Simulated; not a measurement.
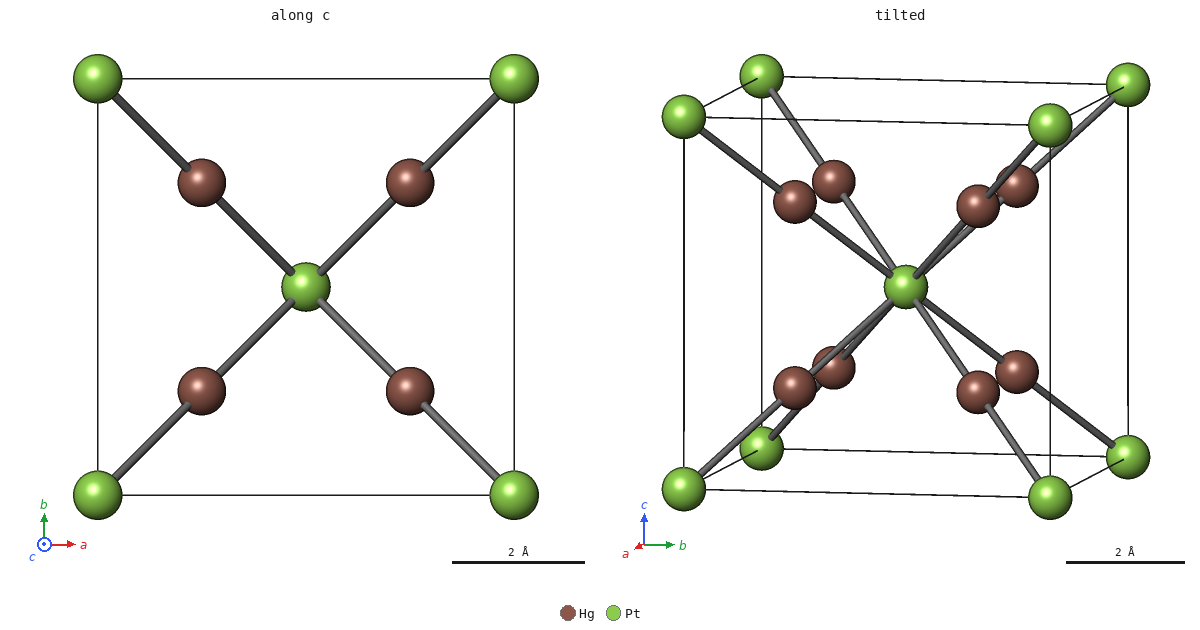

Structure drawing (ball-and-stick), viewed along the c axis and slightly off an axis. Thin lines show the conventional unit cell, with boundary atoms drawn in all their periodic places.

Hg4Pt, space group Im-3m (No. 229), a = 6.35 Å, b = 6.35 Å, c = 6.35 Å, α = 90.00°, β = 90.00°, γ = 90.00°.

Theory: DFT PBEsol, scalar-relativistic, plane waves, PAW. Numerical settings: a cutoff energy of 420 eV, k-points about 0.17 Å⁻¹ apart, Gaussian smearing of 0.1 eV, no spin polarisation.

Predict the gap.

Answer. No gap: in this calculation bands cross the Fermi level.

Which way would the volume go on relaxing?

Answer. The computed pressure is -4.0 GPa (stretched: it would shrink).

The cell started as a structure based on an entry of the Crystallography Open Database. The cell was then strained or its atoms displaced on purpose. A calculation with the program used it as input.

At this level of theory the run's own cell isn't at rest (stretched, at -4 GPa), so its distances can differ from those at equilibrium, the more so the softer the solid.

A run of the PBEsol single point behind this (5 atoms in its input) needed 15 s on one thread of Arm Neoverse V2, with a peak memory of 0.44 GiB. Launch command: `dft run input.yaml --threads 1 --pin off --max-ram 2560MiB --backend cpu --events-out ev --progress --plain --runs-dir out`. The host was shared with other jobs. The program was a development build.
